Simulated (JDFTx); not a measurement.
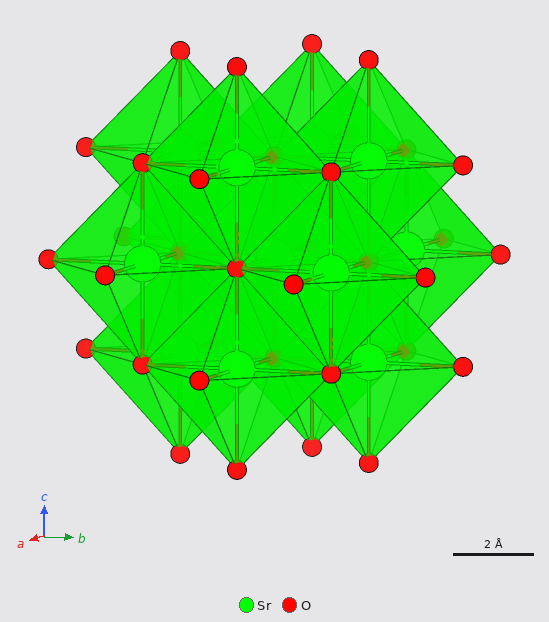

**Figure 1.** The input geometry (polyhedral view of the cell 4 times as large as that of the calculation, set on its symmetry axes, seen slightly off an axis; polyhedra are completed across the faces of the cell). An atom can appear more than once, as a periodic image.

## Run report: SrO, single-point calculation

SrO (2 atoms in the cell), computed with Kohn-Sham DFT of a periodic cell, LDA, SG15-PBE-1.2, no spin polarisation (JDFTx 1.7.0 (patched build)).

The structure derives from an entry of the Crystallography Open Database.

### Log
```
*************** JDFTx 1.7.0 (patched build) ***************

Input parsed successfully to the following command list (including defaults):
[... the input with its defaults ...]

---------- Setting up symmetries ----------

Found 48 point-group symmetries of the bravais lattice
Found 48 space-group symmetries with basis
Applied RMS atom displacement 0 bohrs to make symmetries exact.

---------- Initializing the Grid ----------
R =
[            0       4.8496       4.8496  ]
[       4.8496            0       4.8496  ]
[       4.8496       4.8496            0  ]
unit cell volume = 228.112
G =
[  -0.647804   0.647804   0.647804  ]
[   0.647804  -0.647804   0.647804  ]
[   0.647804   0.647804  -0.647804  ]
Minimum fftbox size, Smin = [  64  64  64  ]
Chosen fftbox size, S = [  64  64  64  ]

---------- Initializing tighter grid for wavefunction operations ----------
R =
[            0       4.8496       4.8496  ]
[       4.8496            0       4.8496  ]
[       4.8496       4.8496            0  ]
unit cell volume = 228.112
G =
[  -0.647804   0.647804   0.647804  ]
[   0.647804  -0.647804   0.647804  ]
[   0.647804   0.647804  -0.647804  ]
Minimum fftbox size, Smin = [  44  44  44  ]
Chosen fftbox size, S = [  48  48  48  ]

---------- Exchange Correlation functional ----------
Initalized Slater LDA exchange.
Initalized Perdew-Wang LDA correlation.

---------- Setting up pseudopotentials ----------
Width of ionic core gaussian charges (only for fluid interactions / plotting) set to 0

Reading pseudopotential file 'pseudo/Sr.upf':
  'Sr' pseudopotential, 'PBE' functional
  WARNING: this pseudopotential is for another kind of functional than that of the calculation, 'lda-PW'.
  Generated using ONCVPSP code by D. R. Hamann
  10 valence electrons, 0 orbitals, 6 projectors, 602 radial grid points, with lMax = 2
  Core radius for overlap checks: 2.40 bohrs.

Reading pseudopotential file 'pseudo/O.upf':
  'O' pseudopotential, 'PBE' functional
  WARNING: this pseudopotential is for another kind of functional than that of the calculation, 'lda-PW'.
  Generated using ONCVPSP code by D. R. Hamann
  6 valence electrons, 0 orbitals, 4 projectors, 602 radial grid points, with lMax = 1
  Core radius for overlap checks: 1.29 bohrs.

Initialized 2 species with 2 total atoms.

Folded 1 k-points by 4x4x4 to 64 k-points.

---------- Setting up k-points, bands, fillings ----------
Reduced to 8 k-points under symmetry.
Computing the number of bands and number of electrons
Calculating initial fillings.
nElectrons:  16.000000   nBands: 14   nStates: 8

----- Setting up reduced wavefunction bases (one per k-point) -----
average nbasis = 3856.391 , ideal nbasis = 3852.103

---------- Setting up ewald sum ----------
Optimum gaussian width for ewald sums = 2.202606 bohr.
Real space sum over 1331 unit cells with max indices [  5  5  5  ]
Reciprocal space sum over 2197 terms with max indices [  6  6  6  ]

---------- Allocating electronic variables ----------
Initializing wave functions:  (No orbitals for LCAO)  bandwidth-limited random numbers

Setting the auxilliary hamiltonian equal to the subspace hamiltonian.

-------- Electronic minimization -----------
Will mix electronic density at each iteration.
	FillingsUpdate:  mu: +0.756140320  nElectrons: 16.000000
	FillingsUpdate:  mu: -0.000000000  nElectrons: 16.000000
SCF: Cycle:  0   F: -44.853439856091740   dF: -1.166e+01   |Residual|: 2.234e+00   |deigs|: 9.354e-01
	FillingsUpdate:  mu: -0.000000000  nElectrons: 16.000000
SCF: Cycle:  1   F: -45.041523131727097   dF: -1.881e-01   |Residual|: 1.694e+00   |deigs|: 3.043e-01
	FillingsUpdate:  mu: +0.528554055  nElectrons: 16.000000
SCF: Cycle:  2   F: -41.567191701236602   dF: +3.474e+00   |Residual|: 2.153e+00   |deigs|: 6.049e-01
	FillingsUpdate:  mu: +0.375263198  nElectrons: 16.000000
SCF: Cycle:  3   F: -46.504534401384738   dF: -4.937e+00   |Residual|: 7.822e-01   |deigs|: 1.527e-01
	FillingsUpdate:  mu: +0.362996800  nElectrons: 16.000000
SCF: Cycle:  4   F: -46.915366132657347   dF: -4.108e-01   |Residual|: 4.911e-01   |deigs|: 1.500e-02
	FillingsUpdate:  mu: +0.300000000  nElectrons: 16.000000
SCF: Cycle:  5   F: -47.043879306519571   dF: -1.285e-01   |Residual|: 2.855e-01   |deigs|: 6.133e-02
	FillingsUpdate:  mu: +0.338828076  nElectrons: 16.000000
SCF: Cycle:  6   F: -47.119352541190338   dF: -7.547e-02   |Residual|: 1.412e-02   |deigs|: 3.718e-02
	FillingsUpdate:  mu: +0.338033230  nElectrons: 16.000000
SCF: Cycle:  7   F: -47.118731143973989   dF: +6.214e-04   |Residual|: 2.571e-02   |deigs|: 3.477e-03
	FillingsUpdate:  mu: +0.339954470  nElectrons: 16.000000
SCF: Cycle:  8   F: -47.119373580478737   dF: -6.424e-04   |Residual|: 1.288e-02   |deigs|: 3.652e-03
	FillingsUpdate:  mu: +0.338897191  nElectrons: 16.000000
SCF: Cycle:  9   F: -47.119505482190355   dF: -1.319e-04   |Residual|: 3.345e-03   |deigs|: 1.257e-03
	FillingsUpdate:  mu: +0.338946044  nElectrons: 16.000000
SCF: Cycle: 10   F: -47.119495943626987   dF: +9.539e-06   |Residual|: 4.193e-03   |deigs|: 1.978e-04
	FillingsUpdate:  mu: +0.338923599  nElectrons: 16.000000
SCF: Cycle: 11   F: -47.119509976607489   dF: -1.403e-05   |Residual|: 2.797e-04   |deigs|: 3.450e-04
	FillingsUpdate:  mu: +0.338926125  nElectrons: 16.000000
SCF: Cycle: 12   F: -47.119510178314805   dF: -2.017e-07   |Residual|: 4.225e-04   |deigs|: 2.960e-05
	FillingsUpdate:  mu: +0.338926942  nElectrons: 16.000000
SCF: Cycle: 13   F: -47.119510201972453   dF: -2.366e-08   |Residual|: 1.464e-04   |deigs|: 1.909e-05
	FillingsUpdate:  mu: +0.338926380  nElectrons: 16.000000
SCF: Cycle: 14   F: -47.119510203253299   dF: -1.281e-09   |Residual|: 1.201e-04   |deigs|: 3.630e-06
	FillingsUpdate:  mu: +0.338927254  nElectrons: 16.000000
SCF: Cycle: 15   F: -47.119510202253309   dF: +1.000e-09   |Residual|: 9.019e-05   |deigs|: 1.866e-05
	FillingsUpdate:  mu: +0.338926997  nElectrons: 16.000000
SCF: Cycle: 16   F: -47.119510209433855   dF: -7.181e-09   |Residual|: 3.762e-05   |deigs|: 1.310e-05
	FillingsUpdate:  mu: +0.338927177  nElectrons: 16.000000
SCF: Cycle: 17   F: -47.119510210204318   dF: -7.705e-10   |Residual|: 1.377e-05   |deigs|: 2.148e-06
	FillingsUpdate:  mu: +0.338927206  nElectrons: 16.000000
SCF: Cycle: 18   F: -47.119510210273546   dF: -6.923e-11   |Residual|: 3.950e-06   |deigs|: 5.329e-07
SCF: Converged (|Delta E|<1.000000e-09 for 2 iters).

Setting wave functions to eigenvectors of Hamiltonian
Converging empty states (this may take a while): |deigs|: 5.650e-07

# Stress tensor in Cartesian coordinates [Eh/a0^3]:
[  9.60045e-05            0            0  ]
[            0  9.60045e-05            0  ]
[            0            0  9.60045e-05  ]

# Ionic positions in lattice coordinates:
ion Sr   0.500000000000000   0.500000000000000   0.500000000000000 1
ion O   0.000000000000000   0.000000000000000   0.000000000000000 1

# Forces in Cartesian coordinates:
force Sr  -0.000000000000000  -0.000000000000000   0.000000000000000 1
force O  -0.000000000000000  -0.000000000000000   0.000000000000000 1

# Energy components:
   Eewald =      -38.8850906367908280
       EH =        8.4413843677886096
     Eloc =      -29.6543218806752478
      Enl =        0.8290942626122026
      Exc =       -7.8044514014643678
       KE =       19.9538750782560896
-------------------------------------
     Etot =      -47.1195102102735461
       TS =        0.0000000000000005
-------------------------------------
        F =      -47.1195102102735461

IonicMinimize: Iter:   0  F: -47.119510210273546  |grad|_K:       -nan
IonicMinimize: None of the convergence criteria satisfied after 0 iterations.

Dumping 'run.eigStats' ...
	eMin: -0.894322 at state 0 ( [ +0.000000 +0.000000 +0.000000 ] spin 0 )
	HOMO: +0.281140 at state 0 ( [ +0.000000 +0.000000 +0.000000 ] spin 0 )
	mu  : +0.338927
	LUMO: +0.395302 at state 6 ( [ +0.000000 +0.500000 +0.500000 ] spin 0 )
	eMax: +0.743071 at state 7 ( [ +0.250000 +0.500000 -0.250000 ] spin 0 )
	HOMO-LUMO gap: +0.114162
	Optical gap  : +0.116699 at state 6 ( [ +0.000000 +0.500000 +0.500000 ] spin 0 )
Done!
```

This output came from the following input.

### The input
```
include SrO.lattice
coords-type Lattice
include SrO.ionpos

ion-species pseudo/Sr.upf
ion-species pseudo/O.upf
elec-cutoff 50 400
elec-ex-corr lda-PW
kpoint-folding 4 4 4
elec-smearing Fermi 0.0018374661
elec-n-bands 14
electronic-SCF nIterations 100 energyDiffThreshold 1e-09
electronic-minimize nIterations 30 energyDiffThreshold 1e-7
converge-empty-states yes
forces-output-coords Cartesian

dump-name run.$VAR
dump End Ecomponents EigStats BandEigs Kpoints Forces Stress ElecDensity KEdensity
```

### File SrO.lattice
```
lattice \
    0.0000000000     4.8496041536     4.8496041536 \
    4.8496041536     0.0000000000     4.8496041536 \
    4.8496041536     4.8496041536     0.0000000000
```

### File SrO.ionpos
```
ion Sr     0.5000000000     0.5000000000     0.5000000000 1
ion O      0.0000000000     0.0000000000     0.0000000000 1
```

Launched with:
```bash
jdftx -c 1 -i SrO.in -o SrO.out
```

### Key numbers

| quantity | value |
| --- | --- |
| outcome | converged |
| space group (tolerance 0.01 Å) | Fm-3m (225) |
| electrons treated | 16 |
| free energy | −1282.1872 eV |
| gap on the k-point mesh | 3.11 eV |
| pressure | −2.82 GPa |
| largest force (length of the vector) | under 0.001 eV/Å |
| hardware | 1 thread of AMD EPYC (Zen 5), 32 GiB of memory available, shared host |
| wall time | 13 s |
| peak memory | 0.12 GiB |

Notes on the run: WARNING: this pseudopotential is for another kind of functional than that of the calculation, 'lda-PW'. Points of doubt noted for this run: coarse mesh.
